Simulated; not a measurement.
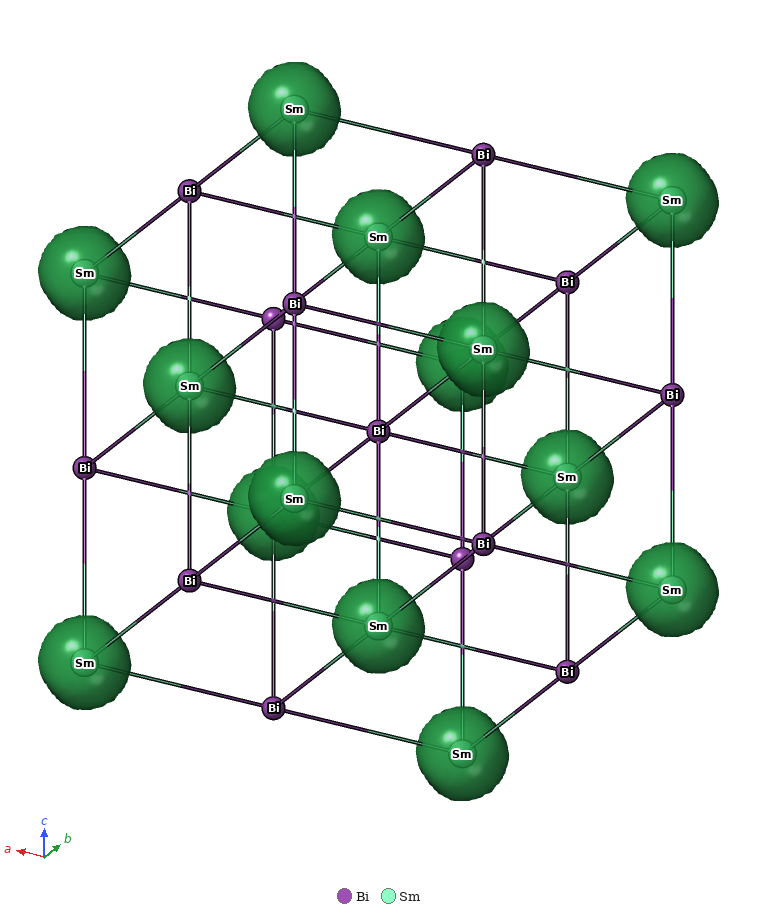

SmBi. Isosurface of the magnetisation density (up minus down) at +1 e/Å³ (green), seen at an oblique angle. Sticks mark near contacts.

Space group Fm-3m; computed pressure about 4 GPa in this cell; the SCF solution may not be the lowest one; no Hubbard U on the f states and no spin–orbit coupling; the program warned that an open shell was started evenly filled; spin-polarised.

Computed with Kohn-Sham DFT of a periodic cell, PBE, built-in PAW.

Core electrons are frozen (PAW), and the valence fields are smoothed inside the atomic spheres.

```
CELL_PARAMETERS angstrom
6.36200 0.00000 0.00000
0.00000 6.36200 0.00000
0.00000 0.00000 6.36200
ATOMIC_POSITIONS crystal
Bi 0.50000 0.00000 0.00000
Bi 0.00000 0.50000 0.00000
Bi 0.00000 0.00000 0.50000
Bi 0.50000 0.50000 0.50000
Sm 0.00000 0.00000 0.00000
Sm 0.50000 0.50000 0.00000
Sm 0.50000 0.00000 0.50000
Sm 0.00000 0.50000 0.50000
```

**Which atoms carry the moments, and with what signs?**

The spin density sits on Sm: +5.5 μB (×4) in one cell of 8 atoms, with smaller moments on other sites: Bi (up to −0.08 μB): parallel moments, as they must be, since the calculation's own cell holds one magnetic site. The cell of the calculation (2 atoms) carries 5.5 μB of net spin moment.

Timing: the PBE single point behind this (2 atoms in its input) took 3.5 s (wall time) on 2 threads of AMD EPYC 9R45 (Zen 5), with a peak memory of 0.44 GiB. Launch command: `dft run input.yaml --threads 2 --pin off --max-ram 5632MiB --backend cpu --events-out ev --progress --plain --runs-dir out`. The host was shared with other jobs. The program was a development build.
